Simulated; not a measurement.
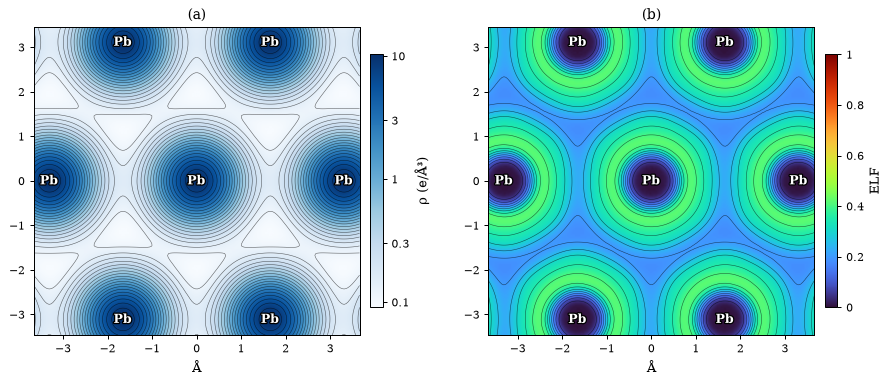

The picture shows: Pb. (a) valence charge density (pseudo); (b) electron localisation function on the (100) plane of the calculation cell.

Space group R-3m; a structure from a database of computed crystals, not necessarily the ambient phase; changed on purpose from its base cell (band edges of the strained film's bulk); computed pressure about 2 GPa in this cell.

Level of theory: DFT LDA, scalar-relativistic, plane waves, PAW.

Core electrons are frozen (PAW), and the valence fields are smoothed inside the atomic spheres.

What does the map show?

- Atoms in the plane: Pb.
- Pb–Pb (3.31 Å): ρ is about 0.16 e/Å³ halfway; the ELF is about 0.25 at the midpoint; no shared electron pair shows on this line.
- Pb–Pb (3.52 Å): ρ at the midpoint is about 0.12 e/Å³; the ELF is about 0.20 at the midpoint (no shared electron pair shows on this line).
- Between the atoms the lowest density in this plane is 0.09 e/Å³.

Does the calculation give a band gap?

It has no gap at the Fermi level in this calculation.

Time and hardware: the LDA single point behind this (4 atoms in its input) took 7.4 s of wall time on 8 threads of AMD EPYC (Zen 3), with a peak memory of 0.76 GiB. The host was shared with other jobs. The program was a development build.
